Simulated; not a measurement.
# Ca₂Cu₆P₅: single-point calculation

The run: single-point calculation of Ca₂Cu₆P₅ (I4/mmm, 13 atoms in the cell). Method and program: DFT PBE, scalar-relativistic, plane waves, PAW, no spin polarisation.

The structure derives from a Materials Project entry.

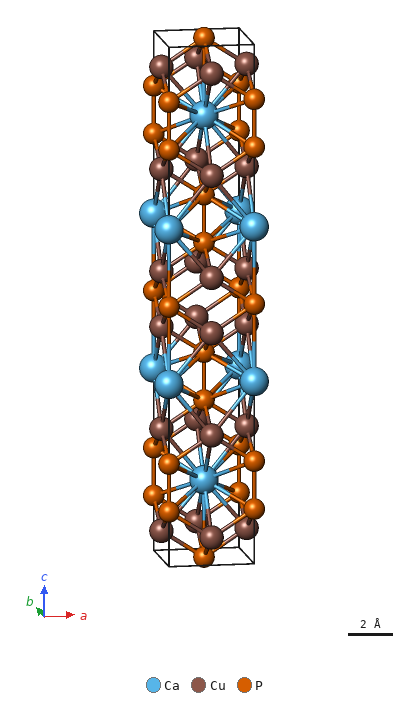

*The structure (ball-and-stick view of the cell 2 times as large as that of the calculation, set on its symmetry axes, seen slightly off an axis).*

**Summary**

| quantity | value |
| --- | --- |
| outcome | converged |
| space group (tolerance 0.01 Å) | I4/mmm (139) |
| electrons treated | 159 |
| free energy | −47169.4000 eV |
| Fermi energy | 12.945 eV |
| gap on the k-point mesh | none (metallic) |
| pressure | 2.32 GPa |
| largest force (length of the vector) | 0.077 eV/Å |
| hardware | 4 threads of Arm Neoverse V1, 24 GiB of memory available, shared host |
| wall time | 10 s (CPU time 39 s) |
| peak memory | 0.92 GiB |

**The input**
```yaml
crystal:
  lattice:
    - [-1.995907015, 1.995907015, 12.20470445]
    - [1.995907015, -1.995907015, 12.20470445]
    - [1.995907015, 1.995907015, -12.20470445]
  atoms:
    - { symbol: Ca, position: [0.64898221, 0.64898221, 0.0] }
    - { symbol: Ca, position: [0.35101779, 0.35101779, 0.0] }
    - { symbol: Cu, position: [0.75, 0.25, 0.5] }
    - { symbol: Cu, position: [0.9466432, 0.4466432, 0.5] }
    - { symbol: Cu, position: [0.4466432, 0.9466432, 0.5] }
    - { symbol: Cu, position: [0.0533568, 0.5533568, 0.5] }
    - { symbol: Cu, position: [0.5533568, 0.0533568, 0.5] }
    - { symbol: Cu, position: [0.25, 0.75, 0.5] }
    - { symbol: P, position: [0.80238399, 0.80238399, 0.0] }
    - { symbol: P, position: [0.5, 0.5, 0.0] }
    - { symbol: P, position: [0.19761601, 0.19761601, 0.0] }
    - { symbol: P, position: [0.89446199, 0.89446199, 0.0] }
    - { symbol: P, position: [0.10553801, 0.10553801, 0.0] }
basis:
  ecutwfc: 420
kpoints:
  mp_grid: { grid: [6, 6, 6] }
hamiltonian:
  xc: pbe
scf:
  occupations: { method: gaussian, width: 0.1 }
output:
  forces: true
  stress: true
  eigenvalues: true
```

Command:
```bash
dft run input.yaml --threads 4 --pin off --max-ram 10240MiB --backend cpu --events-out ev --progress --plain --runs-dir out
```

**Output**
```
basis.fft_grid_basis auto: the FFT boxes are laid along the combinations [[1, 0, 1], [0, 1, 1], [0, 0, 1]] of the cell's own vectors, 3.992, 3.992 and 12.527 Å long. The dense box has 27×27×90 points. Along the cell's own vectors, as sized, it would have 90×90×90, 11.11 times as many. Of the 16 symmetry operations that the crystal satisfies within crystal.symmetry.tolerance (time reversal apart; of a slab, those that keep its plane) the dense box along the cell's own vectors carries 16, and the one as laid loses 12 of those. basis.fft_grid_basis: typed keeps the cell's own vectors: state it where this run's energies or levels are differenced outside the engine with another run's, or held beside a run that keeps those vectors.
Engine: dft, aarch64-unknown-linux-gnu
Pseudopotentials: kind: paw
Pseudopotential: Ca, paw, valence charge 10, recommended cutoff 420 eV (normal), Ca.paw
Pseudopotential: Cu, paw, valence charge 19, recommended cutoff 420 eV (normal), Cu.paw
Pseudopotential: P, paw, valence charge 5, recommended cutoff 420 eV (normal), P.paw
Functional definition: PBE
  parameter kappa = 0.804
  parameter beta = 0.06672455060314922
  exchange = pbe_x(kappa = kappa, mu = beta*pi^2/3)
  correlation = pbe_c(beta = beta)
Crystal: 13 atoms, lattice volume = 194.477 Å³
Basis set: ecut = 420 eV, 3773 PW (Γ), FFT grids on a1+a3, a2+a3, a3, exchange–correlation on 54×54×180 points (8 copies of the dense FFT grid, shifted against one another)
Bands: 96, of which v1, the nominal top of the filled ones, is band 80 counted from 1 (79 counted from 0)
Symmetry: 16 space group operations
Space group: I4/mmm (ITA 139), of the structure as read, at distance tolerance 5.8e-5 Å
k-points: 30 of 216
Non-local potential: Ca, projectors of the file, l = 0: 3, l = 1: 2, l = 2: 2
Non-local potential: Cu, projectors of the file, l = 0: 3, l = 1: 2, l = 2: 3, l = 3: 1
Non-local potential: P, projectors of the file, l = 0: 2, l = 1: 2, l = 2: 2
PAW form: soft (Blöchl's): semilocal exchange-correlation on the pseudo side does not see the compensation charge
PAW one-centre angular grid: Ca, 110 points (default); XC on 64 Gauss nodes
PAW one-centre angular grid: Cu, 590 points (default); XC on 64 Gauss nodes
PAW one-centre angular grid: P, 110 points (default); XC on 64 Gauss nodes
Initial density: superposition of atomic densities (neutral atoms: chi_scale 0, normalization atom), corrected by the library's trained network
Initial wavefunctions: pseudopotential atomic-orbital guess
Functional: x = pbe(κ = 0.804, μ = 0.2195149727645171), c = pbe(β = 0.06672455060314922)
SCF iter   1: F=—  HF=-47169.416723 eV  |F-HF|=—  |Δ(HF+E_count)|=         —  Δρ=3.82e-3  dr2=2.46e-1  ethr=1.77e-3  ⟨swp⟩=9.3  Hψ=13261  notcnv=0  defer=6
preconditioner: auto → Kerker (q_TF=auto, 2.638 Å⁻¹)  [metal: Δε(μ)=0.034 eV  Ē_g=9.653 eV  σ=0.100 eV  W_gap=0.18  n_scr=62 (ndim 8)  ℏωp=27.5 eV  f_vac=0.004  D(μ)=3.05/eV (n_scr^D=14)]
SCF iter   2: F=—  HF=-47169.410150 eV  |F-HF|=—  |Δ(HF+E_count)|=   6.57e-3  Δρ=1.89e-3  dr2=1.05e-1  ethr=1.55e-4  ⟨swp⟩=1.3  Hψ=3338  notcnv=0  defer=11
SCF iter   3: F=—  HF=-47169.405367 eV  |F-HF|=—  |Δ(HF+E_count)|=   4.78e-3  Δρ=2.89e-3  dr2=5.98e-2  ethr=6.60e-5  ⟨swp⟩=2.0  Hψ=3283  notcnv=0  defer=11
SCF iter   4: F=—  HF=-47169.400380 eV  |F-HF|=—  |Δ(HF+E_count)|=   4.99e-3  Δρ=6.18e-4  dr2=8.45e-3  ethr=3.76e-5  ⟨swp⟩=1.9  Hψ=2747  notcnv=0  defer=11
SCF iter   5: F=—  HF=-47169.399814 eV  |F-HF|=—  |Δ(HF+E_count)|=   5.66e-4  Δρ=3.57e-4  dr2=6.84e-4  ethr=5.31e-6  ⟨swp⟩=2.0  Hψ=2782  notcnv=0  defer=11
SCF iter   6: F=—  HF=-47169.399743 eV  |F-HF|=—  |Δ(HF+E_count)|=   7.12e-5  Δρ=1.96e-4  dr2=1.28e-4  ethr=4.30e-7  ⟨swp⟩=2.0  Hψ=3625  notcnv=0  defer=11
SCF iter   7: F=—  HF=-47169.399739 eV  |F-HF|=—  |Δ(HF+E_count)|=   4.24e-6  Δρ=2.15e-4  dr2=1.25e-4  ethr=8.08e-8  ⟨swp⟩=2.1  Hψ=4949  notcnv=0  defer=11
SCF iter   8: F=—  HF=-47169.399731 eV  |F-HF|=—  |Δ(HF+E_count)|=   7.46e-6  Δρ=3.13e-5  dr2=6.47e-6  ethr=7.85e-8  ⟨swp⟩=2.0  Hψ=3485  notcnv=0  defer=11
SCF iter   9: F=—  HF=-47169.399993 eV  |F-HF|=—  |Δ(HF+E_count)|=   2.62e-4  Δρ=1.38e-5  dr2=9.48e-7  ethr=4.07e-9  ⟨swp⟩=2.0  Hψ=4033  notcnv=0  defer=48
SCF iter  10: F=-47169.399993 eV  HF=-47169.399993 eV  |F-HF|=3.62e-8  |Δ(HF+E_count)|=   3.69e-8  Δρ=3.83e-6  dr2=6.78e-8  ethr=6.29e-11  ⟨swp⟩=9.3  Hψ=15018  notcnv=0
SCF 1 converged in 10 iterations: F = -47169.399993 eV  dr2 = 6.78e-8
  greatest PAW one-centre occupation: 1.000 electrons in one spin orbital (limit 2), on the Cu atom at site 5 (counted from 0), in its partial waves of l = 0
```

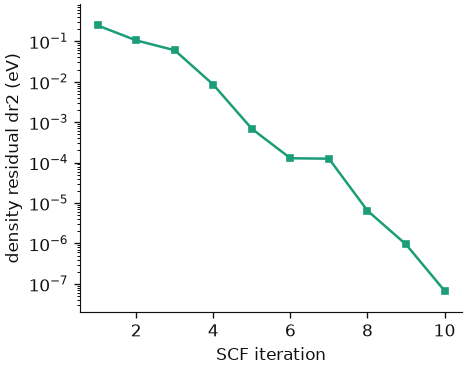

*Convergence of the self-consistent field: density residual dr2 against the SCF iteration.*

The residual falls at every step.

```
SCF converged after 10 iterations
Free energy (F): -47169.399993 eV
Harris-Foulkes:  -47169.399993 eV  (|F-HF|=3.62e-8)
Internal energy: -47169.385543 eV  (E = F + TS)
E sigma→0 (E₀):  -47169.392768 eV
Entropy (-TS):   -0.014450 eV (-1.112 meV/atom)
Fermi energy:    12.945286 eV
--- Per-component energies (eV) ---
  E_band       = -2712.661847
  E_kinetic    = 2721.391489
  E_local      = -35164.263873  (includes V_loc(G=0)·N_el)
  E_nonlocal   = 2642.233562
  E_hartree    = 15664.394045
  E_xc         = -1127.531718
  E_vxc        = -1350.999276  (∫ρ·V_xc dr)
  E_paw        = -14547.121606  (= ΣΔE_a)
  E_vpaw       = -2889.813975  (= ΣTr[D̂ρ^β])
  E_aug_tail   = 0.001812  (compensation charges beyond the density's cutoff)
  E_ewald      = -17358.489254
  E_smearing   = -0.014450  (= −TS)
  E_closure    = -0.000000  (closes the sum)
  Σ components = -47169.399993   (vs F -47169.399993, Δ=0.00e0)
--- Forces (eV/Å), atoms counted from 1 ---
  atom   1  Ca    -0.00000000    -0.00000000     0.00058619
  atom   2  Ca     0.00000000     0.00000000    -0.00058619
  atom   3  Cu    -0.00000000     0.00000000     0.00000000
  atom   4  Cu     0.00000000     0.00000000    -0.07675451
  atom   5  Cu    -0.00000000    -0.00000000    -0.07675451
  atom   6  Cu    -0.00000000    -0.00000000     0.07675451
  atom   7  Cu     0.00000000    -0.00000000     0.07675451
  atom   8  Cu     0.00000000     0.00000000    -0.00000000
  atom   9  P      0.00000000     0.00000000     0.06089884
  atom  10  P      0.00000000     0.00000000     0.00000000
  atom  11  P     -0.00000000    -0.00000000    -0.06089884
  atom  12  P      0.00000000    -0.00000000    -0.00673918
  atom  13  P     -0.00000000     0.00000000     0.00673918
  max |Σ_I F_I| component: 7.81e-18 eV/Å
--- Stress (GPa, compression-positive) ---
        2.162967      -0.000000      -0.000000
       -0.000000       2.162967       0.000000
       -0.000000       0.000000       2.627050
  P = ⅓ Tr σ = 2.3177 GPa (23.177 kbar)
--- Band table (eV; the first three rows and the last of 30) ---
  k-point 0: bands = ["-100.6082", "-100.6061", "-100.2516", "-100.2499", "-100.2495", "-100.2478", "-57.9893", "-57.9893", "-57.9879", "-57.9851", "-57.9736", "-57.9736", "-57.6566", "-57.6536", "-57.6337", "-57.6329", "-57.6329", "-57.6311", "-57.6310", "-57.6310", "-57.6126", "-57.6126", "-57.6106", "-57.6106", "-28.0807", "-28.0806", "-9.1697", "-9.1629", "-9.1326", "-9.1326", "-9.1325", "-9.1325", "-0.8490", "-0.3223", "0.3592", "1.9829", "2.4253", "5.9134", "6.1405", "7.1096", "7.6675", "7.6675", "7.8362", "7.8362", "8.2144", "8.2144", "8.4083", "8.5969", "8.5969", "8.6494", "8.6644", "8.7252", "8.7252", "8.7584", "8.8062", "8.8710", "8.9703", "9.2305", "9.6172", "9.6991", "9.8280", "9.8280", "9.9504", "9.9959", "10.0649", "10.0709", "10.1413", "10.1413", "10.3007", "10.3011", "10.3011", "10.4055", "10.4289", "11.6904", "11.6904", "12.2955", "12.2955", "12.7959", "12.8206", "12.9681", "13.7208", "14.0365", "14.0365", "14.2202", "14.6164", "14.8049", "15.4828", "15.8583", "15.8915", "16.0280", "16.0549", "16.5287", "16.5287", "16.6196", "16.7538", "17.2886"]
  k-point 1: bands = ["-100.6079", "-100.6064", "-100.2514", "-100.2498", "-100.2496", "-100.2481", "-57.9897", "-57.9876", "-57.9854", "-57.9850", "-57.9779", "-57.9732", "-57.6562", "-57.6540", "-57.6339", "-57.6334", "-57.6319", "-57.6314", "-57.6292", "-57.6273", "-57.6164", "-57.6143", "-57.6117", "-57.6097", "-28.0784", "-28.0783", "-9.1615", "-9.1603", "-9.1599", "-9.1556", "-9.1516", "-9.1512", "-0.5335", "-0.1079", "0.6690", "2.0910", "2.5242", "5.9949", "6.3503", "7.0815", "7.3097", "7.4041", "7.4820", "7.6257", "7.7948", "7.9373", "8.2188", "8.3504", "8.4756", "8.5564", "8.5825", "8.7647", "8.7928", "8.9299", "9.0113", "9.1571", "9.1582", "9.2394", "9.4034", "9.4715", "9.5121", "9.5426", "9.6978", "9.7265", "9.7864", "9.8399", "9.8747", "9.9641", "10.0794", "10.2044", "10.3213", "10.3735", "10.6246", "11.1318", "11.2882", "11.4377", "11.7335", "12.4972", "12.5910", "12.9066", "14.3681", "14.5160", "14.5950", "14.9994", "15.4046", "15.6269", "15.8457", "16.0123", "16.0234", "16.2169", "16.4248", "16.4484", "16.7525", "16.8190", "17.2483", "17.3854"]
  k-point 2: bands = ["-100.6074", "-100.6069", "-100.2508", "-100.2503", "-100.2491", "-100.2486", "-57.9905", "-57.9869", "-57.9865", "-57.9861", "-57.9765", "-57.9725", "-57.6555", "-57.6547", "-57.6366", "-57.6346", "-57.6327", "-57.6321", "-57.6231", "-57.6225", "-57.6210", "-57.6207", "-57.6091", "-57.6071", "-28.0739", "-28.0738", "-9.1980", "-9.1968", "-9.1896", "-9.1886", "-9.1460", "-9.1443", "0.0209", "0.1690", "1.3621", "2.4612", "2.7717", "5.9017", "6.3345", "6.6011", "6.7752", "6.7926", "7.2091", "7.2432", "7.6384", "7.9375", "8.0373", "8.4239", "8.5053", "8.5401", "8.7677", "8.8443", "8.9283", "8.9590", "9.0053", "9.0153", "9.0825", "9.1637", "9.2949", "9.3100", "9.4096", "9.4257", "9.4633", "9.5338", "9.5956", "9.6292", "9.7257", "9.9045", "9.9431", "9.9575", "10.0626", "10.1785", "10.3658", "10.6320", "10.8125", "10.8240", "11.1035", "11.1995", "11.4058", "11.6481", "13.6770", "13.9843", "15.1492", "15.3759", "15.8394", "16.0871", "16.5010", "16.7951", "16.8639", "16.9267", "16.9282", "16.9673", "17.0186", "17.6702", "17.9917", "18.4489"]
  k-point 29: bands = ["-100.6082", "-100.6061", "-100.2516", "-100.2499", "-100.2495", "-100.2478", "-57.9893", "-57.9893", "-57.9879", "-57.9851", "-57.9736", "-57.9736", "-57.6566", "-57.6537", "-57.6337", "-57.6330", "-57.6330", "-57.6311", "-57.6310", "-57.6310", "-57.6126", "-57.6126", "-57.6106", "-57.6106", "-28.0807", "-28.0806", "-9.1694", "-9.1632", "-9.1326", "-9.1326", "-9.1325", "-9.1325", "-0.7589", "-0.5341", "0.6709", "1.4825", "2.8242", "5.4614", "6.5869", "7.0328", "7.6783", "7.6783", "7.8068", "7.8068", "8.3376", "8.3376", "8.4083", "8.4125", "8.4125", "8.6483", "8.6642", "8.7521", "8.7930", "8.8040", "8.8040", "8.8711", "8.9453", "9.2740", "9.6167", "9.7033", "9.8403", "9.8403", "9.9510", "9.9869", "10.0572", "10.0649", "10.1009", "10.1009", "10.3891", "10.3891", "10.4055", "10.4289", "10.4881", "11.3812", "11.3812", "12.3063", "12.7826", "12.8363", "12.9678", "12.9678", "13.4190", "13.4190", "14.0691", "14.5190", "14.5798", "14.6433", "15.8510", "15.9305", "16.0269", "16.0559", "16.1490", "16.4176", "16.7122", "16.9445", "17.2972", "17.2972"]
```

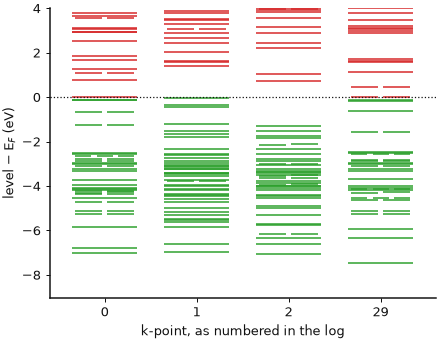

*Kohn–Sham levels near the Fermi level (dotted) at the few k-points that the log prints; levels within 0.02 eV of each other stand side by side.*

The system is metallic on the full mesh.
